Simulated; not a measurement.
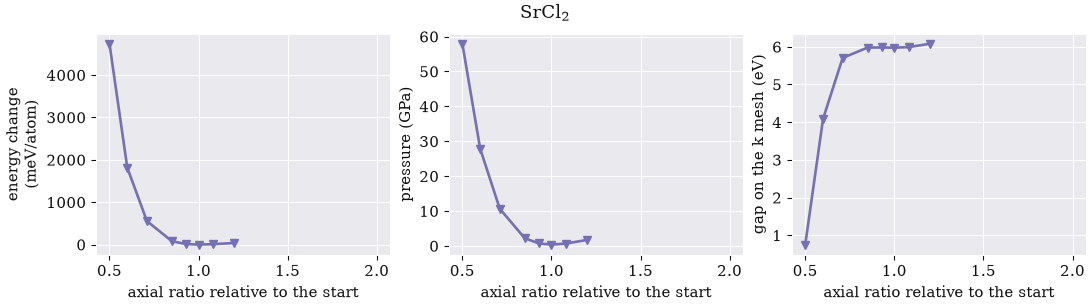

Plotted: energy change, pressure and gap on the k mesh against relative axial ratio for SrCl₂, space group Fm-3m (No. 225).

Structure:
```
CELL_PARAMETERS angstrom
0.00000 3.48550 3.48550
3.48550 0.00000 3.48550
3.48550 3.48550 0.00000
ATOMIC_POSITIONS crystal
Sr 0.00000 0.00000 0.00000
Cl 0.25000 0.25000 0.25000
Cl 0.75000 0.75000 0.75000
```

Method: deformation of a crystal at fixed volume, lengths along the axis scaled against those across it, fractional coordinates fixed, by plane-wave density functional theory with PAW datasets, free energies less that of the undisturbed cell, pressure positive in compression; scalar-relativistic. Level: r2SCAN, no spin polarisation.

wave cutoff 500 eV; k mesh 6×6×6; occupations Gaussian; smearing width 0.05 eV; k shift (0, 0, 0) (mesh steps); start as given; path trigonal; axis direction (0.5774, 0.5774, 0.5774) (Cartesian unit vector).

The points at relative axial ratio 1.41, 1.70 and 2.00 are left out of the plot. What values does the calculation give there?

```json
{"axial ratio relative to the start": "1.41", "energy change (meV/atom)": "87", "pressure (GPa)": "3.9", "gap on the k mesh (eV)": "6.162"}
{"axial ratio relative to the start": "1.70", "energy change (meV/atom)": "154", "pressure (GPa)": "6.1", "gap on the k mesh (eV)": "6.030"}
{"axial ratio relative to the start": "2.00", "energy change (meV/atom)": "248", "pressure (GPa)": "7.2", "gap on the k mesh (eV)": "5.833"}
```

Keep in mind: reference crystal is not relaxed.

Run times: 11 of the runs behind this (r2SCAN single point; inputs of 3 atoms) took 4.5 to 11 s of wall time each (median 8.5 s), on one thread of Arm Neoverse V1. Launch command: `dft run input.yaml --threads 1 --pin off --max-ram 2560MiB --backend cpu --events-out ev --progress --plain --runs-dir out`. The hosts were shared with other jobs. The program was a development build.
